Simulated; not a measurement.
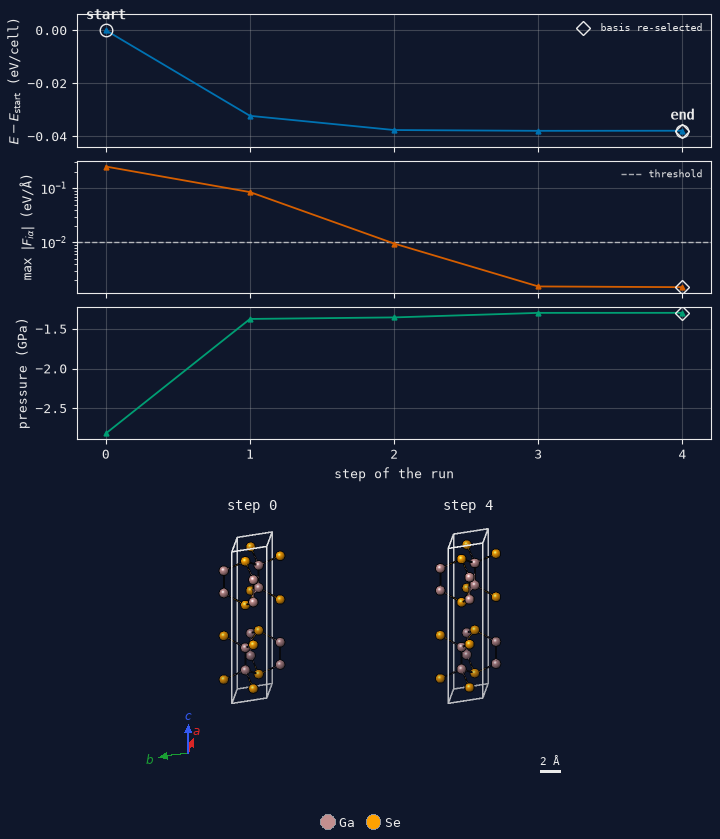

First and last geometry of a relaxation of solid GaSe (set up in P6_3/mmc), with the history of the run. Style: ball-and-stick. Shown: the cell of the calculation, from a free direction.

Case: volume × 1.10, shape and atoms relaxed.

These are results of an electronic-structure code, DFT PBE+D3(BJ), scalar-relativistic, plane waves, PAW, not measurements. Settings: plane-wave cutoff 420 eV; k-point mesh 12 × 12 × 2; occupations gaussian; smearing width 0.02 eV; no spin polarisation; cell relaxed at fixed volume; force threshold 0.01 eV/Å; at most 30 steps.

Q: Read the history and describe the run.

A: It converged. Over 3 accepted moves (4 points after the start) the energy falls by 37.9 meV per cell of the calculation. Largest force component: 0.25 eV/Å at the start, 0.0015 eV/Å at the end. The pressure goes from −2.82 to −1.30 GPa. At 1 point the geometry stayed and the basis and grid were re-selected for the new cell (energy shift of less than 0.05 meV per cell of the calculation at most each time). The largest moves relative to the cell, 0.082 Å, are those of Se atoms. Largest moves by element: Se 0.082 Å, Ga 0.041 Å. The drawn cell changes at constant volume: a = b 3.848 → 3.806 Å (−1.1 %), c 16.850 → 17.223 Å (+2.2 %). Near-neighbour distances that change, for instance: Ga–Se 2.519 → 2.491 Å, Ga–Ga 2.488 → 2.460 Å. The space group stays P6_3/mmc (No. 194). The run took 81 s on 2 threads of Arm Neoverse V1, with other jobs on the host, peak memory 0.78 GiB.
